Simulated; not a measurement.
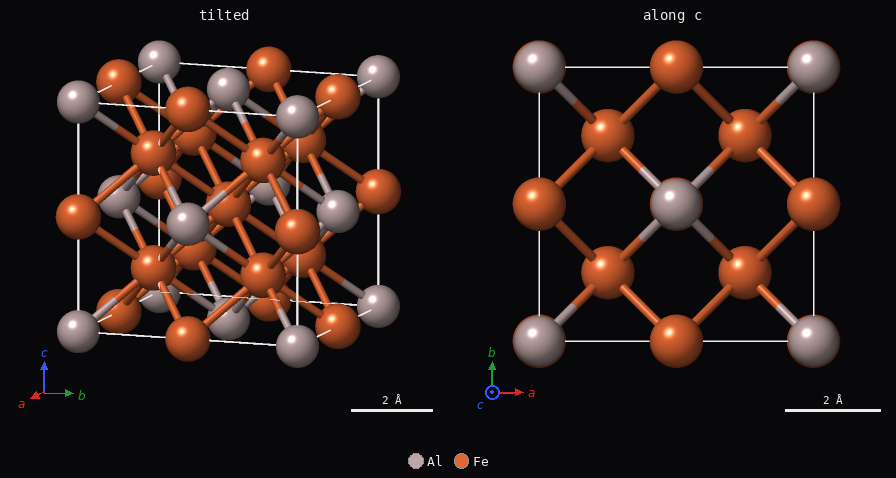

Shown here is a ball-and-stick view of the crystal, taken slightly off an axis and along the c axis. The edges of the conventional unit cell are marked.

Cell parameters: a = 5.774 Å, b = 5.774 Å, c = 5.774 Å, α = 90.00°, β = 90.00°, γ = 90.00°.

The bonds drawn are Al–Fe up to 2.80 Å, Fe–Fe up to 2.80 Å (cut-off distances).

> What composition does the cell have?

AlFe3. The cell holds 4 Al, 12 Fe, counting shared atoms by their share.

> What are the crystal system and the lattice centring?

Face-centred cubic.

> What space-group symmetry does the structure have?

Fm-3m (No. 225), with Al on 4a, Fe on 4b and Fe on 8c.

> Is the bonded network molecular, chain-like, layered or three-dimensional?

The bonds build a three-dimensional framework.

The structure comes from a structure listed in the Materials Project. Earlier steps of the study may have refined or changed the cell and positions. It was the input of a calculation with the program.

Time and hardware: the run behind this (4 atoms in its input) took 22 s of wall time on 2 threads of Arm Neoverse V1, with a peak memory of 0.47 GiB. The host was shared with other jobs. The program was a development build.
